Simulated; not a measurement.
Input file:

```
crystal:
  lattice:
    - [3.1997435212, -5.5421183498, -5.3056159552]
    - [-6.3994870424, -1.0e-10, -5.3056159552]
    - [3.1997435211, 5.5421183499, -5.3056159552]
  atoms:
    - { symbol: B, position: [0.6665402951, 0.4998736284, 0.3332069618] }
    - { symbol: B, position: [0.3332069618, 0.1665402951, 0.9998736284] }
    - { symbol: B, position: [0.9998736284, 0.3332069618, 0.1665402951] }
    - { symbol: B, position: [0.4998736284, 0.8332069618, 0.1665402951] }
    - { symbol: B, position: [0.4998736284, 0.3332069618, 0.6665402951] }
    - { symbol: B, position: [0.1665402951, 0.9998736284, 0.3332069618] }
    - { symbol: B, position: [0.8332069618, 0.6665402951, 0.9998736284], spin: 0.1 }
    - { symbol: B, position: [0.1665402951, 0.4998736284, 0.8332069618] }
    - { symbol: B, position: [0.8332069618, 0.1665402951, 0.4998736284] }
    - { symbol: B, position: [0.6665402951, 0.9998736284, 0.8332069618], spin: 0.1 }
    - { symbol: B, position: [0.3332069618, 0.6665402951, 0.4998736284] }
    - { symbol: B, position: [0.9998736284, 0.8332069618, 0.6665402951], spin: 0.1 }
    - { symbol: B, position: [0.6665402951, 0.8332069618, 0.4998736284] }
    - { symbol: B, position: [0.3332069618, 0.4998736284, 0.1665402951] }
    - { symbol: B, position: [0.9998736284, 0.6665402951, 0.3332069618] }
    - { symbol: B, position: [0.4998736284, 0.1665402951, 0.3332069618] }
    - { symbol: B, position: [0.4998736284, 0.6665402951, 0.8332069618] }
    - { symbol: B, position: [0.1665402951, 0.3332069618, 0.4998736284] }
    - { symbol: B, position: [0.8332069618, 0.9998736284, 0.1665402951], spin: 0.1 }
    - { symbol: B, position: [0.1665402951, 0.8332069618, 0.9998736284], spin: 0.1 }
    - { symbol: B, position: [0.8332069618, 0.4998736284, 0.6665402951] }
    - { symbol: B, position: [0.6665402951, 0.3332069618, 0.9998736284] }
    - { symbol: B, position: [0.3332069618, 0.9998736284, 0.6665402951] }
    - { symbol: B, position: [0.9998736284, 0.1665402951, 0.8332069618], spin: 0.1 }
    - { symbol: P, position: [0.5417930382, 0.3751263716, 0.2084597049] }
    - { symbol: P, position: [0.2084597049, 0.0417930382, 0.8751263716] }
    - { symbol: P, position: [0.8751263716, 0.2084597049, 0.0417930382] }
    - { symbol: P, position: [0.3751263716, 0.7084597049, 0.0417930382] }
    - { symbol: P, position: [0.3751263716, 0.2084597049, 0.5417930382] }
    - { symbol: P, position: [0.0417930382, 0.8751263716, 0.2084597049] }
    - { symbol: P, position: [0.7084597049, 0.5417930382, 0.8751263716] }
    - { symbol: P, position: [0.0417930382, 0.3751263716, 0.7084597049] }
    - { symbol: P, position: [0.7084597049, 0.0417930382, 0.3751263716] }
    - { symbol: P, position: [0.5417930382, 0.8751263716, 0.7084597049] }
    - { symbol: P, position: [0.2084597049, 0.5417930382, 0.3751263716] }
    - { symbol: P, position: [0.8751263716, 0.7084597049, 0.5417930382] }
    - { symbol: P, position: [0.5417930382, 0.7084597049, 0.3751263716] }
    - { symbol: P, position: [0.2084597049, 0.3751263716, 0.0417930382] }
    - { symbol: P, position: [0.8751263716, 0.5417930382, 0.2084597049] }
    - { symbol: P, position: [0.3751263716, 0.0417930382, 0.2084597049] }
    - { symbol: P, position: [0.3751263716, 0.5417930382, 0.7084597049] }
    - { symbol: P, position: [0.0417930382, 0.2084597049, 0.3751263716] }
    - { symbol: P, position: [0.7084597049, 0.8751263716, 0.0417930382], spin: 0.1 }
    - { symbol: P, position: [0.0417930382, 0.7084597049, 0.8751263716], spin: 0.1 }
    - { symbol: P, position: [0.7084597049, 0.3751263716, 0.5417930382] }
    - { symbol: P, position: [0.5417930382, 0.2084597049, 0.8751263716] }
    - { symbol: P, position: [0.2084597049, 0.8751263716, 0.5417930382] }
    - { symbol: P, position: [0.8751263716, 0.0417930382, 0.7084597049], spin: 0.1 }
    - { symbol: Li, position: [0.9305555556, 0.9305555556, 0.9305555556], spin: 0.1 }
  host:
    lattice:
      - [3.1997435212, 0.0, 0.0]
      - [-1.5998717606, 2.7710591749, 0.0]
      - [0.0, 0.0, 5.3056159552]
    atoms:
      - { symbol: B, position: [0.6666666667, 0.3333333333, 0.5003791147] }
      - { symbol: B, position: [0.3333333333, 0.6666666667, 0.0003791147] }
      - { symbol: P, position: [0.6666666667, 0.3333333333, 0.8746208853] }
      - { symbol: P, position: [0.3333333333, 0.6666666667, 0.3746208853] }
basis:
  ecutwfc: 420
  xc_grid: 2
kpoints:
  mp_grid: { grid: [2, 2, 2], shift: [0.5, 0.5, 0.5] }
hamiltonian:
  xc: pbe
scf:
  occupations: { method: gaussian, width: 0.01 }
output:
  forces: true
  stress: false
  eigenvalues: true
  populations: true
  charged_corrections:
    defect_position: [0.93055556, 0.93055556, 0.93055556]
    epsilon: [[9.0331, 0.0, 0.0], [0.0, 9.0331, 0.0], [0.0, 0.0, 9.5572]]
  write_density: true
  write_potential: true
  elf: true
  volumetric_format: npy
magnetization:
  spin_polarized: true
relax:
  adjacent_minimum: "off"
  f_tol: 0.025
  max_steps: 45
```

Launched as:

```sh
dft run input.yaml --threads 4 --pin off --max-ram 10240MiB --backend cpu --events-out ev --progress --plain --runs-dir out
```

The fields are those of the run's last geometry, not of the input's.

Spin-polarised.

Theory: DFT PBE, scalar-relativistic, plane waves, PAW.

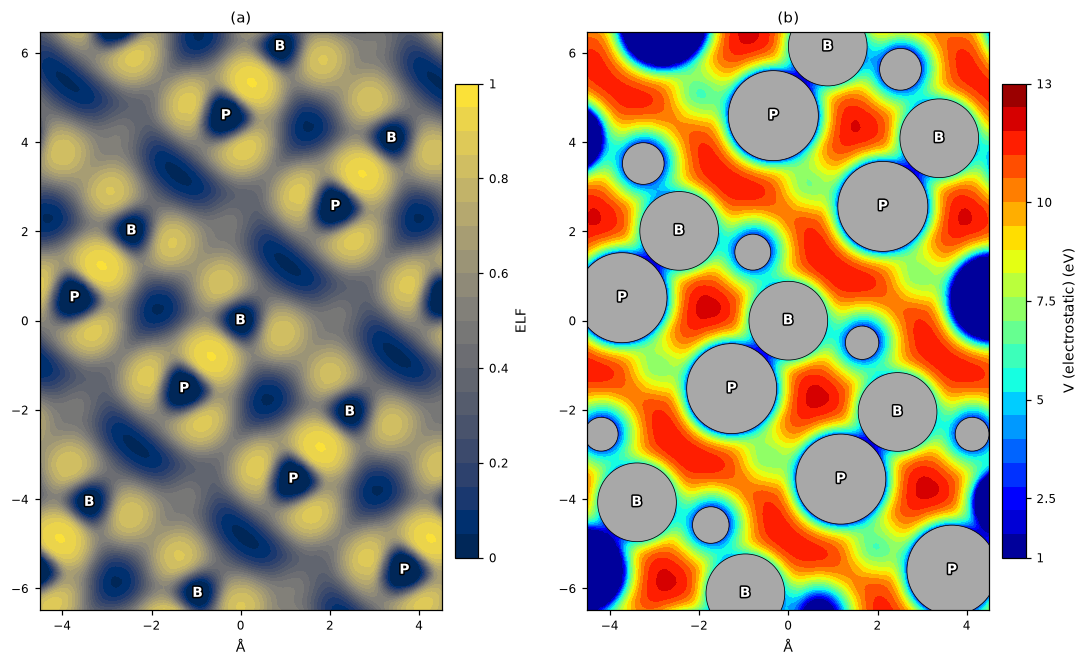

LiB24P24 (cell with a defect). (a) ELF; (b) electrostatic potential energy of an electron on the (101̄) plane of the calculation cell. Grey discs cover the atomic cores in the potential map.

Core electrons are frozen (PAW), and the valence fields are smoothed inside the atomic spheres.

Q: What do the fields say about this system?

A:
- The plane passes through B and P nuclei.
- Atoms just off the plane (B, 0.9 Å away and P, 0.9 Å away) can leave unmarked features too.
- B–P (1.98 Å): the ELF peaks at about 0.95 between the atoms.
- Outside the cores the potential energy rises away from the atoms and is highest about 1.8 Å from the nearest atoms; its zero is arbitrary.

Q: Does the calculation make it a metal, or give it a gap?

A: It has no gap at the Fermi level in this calculation.

A run of the PBE relaxation behind this (49 atoms in its input) needed 2.2 min on 4 threads of Arm Neoverse V1, with a peak memory of 1.8 GiB. The machine was shared, and the program was a development build.
